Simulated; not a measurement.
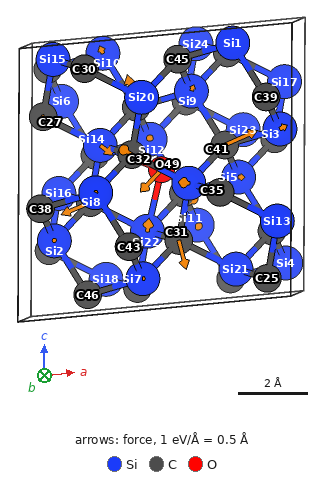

Starting geometry of a defect cell of composition Si24C24O with the computed forces as orange arrows. Style: ball-and-stick. Shown: the cell of the calculation (origin shifted), from a free direction.

Case: O interstitial, charge +0, atoms relaxed at the host's cell.

Level of theory: DFT PBE, scalar-relativistic, plane waves, PAW. Settings: plane-wave cutoff 420 eV; k-point mesh 3 × 3 × 3; occupations gaussian; smearing width 0.01 eV; no spin polarisation; atoms relaxed in a fixed cell; force threshold 0.025 eV/Å; at most 45 steps.

### Is this structure relaxed? If not, where do the atoms go?

It isn't relaxed: the largest force vector, on the O atom, is 2.29 eV/Å. The final displacements follow the starting forces only in part (cosine between the two patterns 0.84). The largest move is that of the O atom, 0.32 Å along [−1 −1 −1]. Largest moves by element: O 0.32 Å, C 0.15 Å, Si 0.08 Å. The lattice vectors keep their values. Some distances before and after: O–Si 1.976 → 1.783 Å, C–Si 1.893 → 1.958 Å, C–Si 1.907 → 1.971 Å, C–Si 1.893 → 1.841 Å. Bond angles that change, for instance: C–Si–O 64.6° → 77.1°, Si–C–Si 109.5° → 98.3°, Si–O–Si 102.9° → 112.0°. Over 5 accepted moves (6 points after the start) the energy falls by 1.436 eV per cell of the calculation. The largest force component goes from 2.3 to 0.008 eV/Å. 1 step only repeated the SCF at the same geometry. Cost: 2.1 min on 4 threads of Arm Neoverse V2, on a shared host, peak memory 1.8 GiB.

Limits of the set-up: the periodic images lie only 8.0 Å apart, so the values are limited by the cell's size.
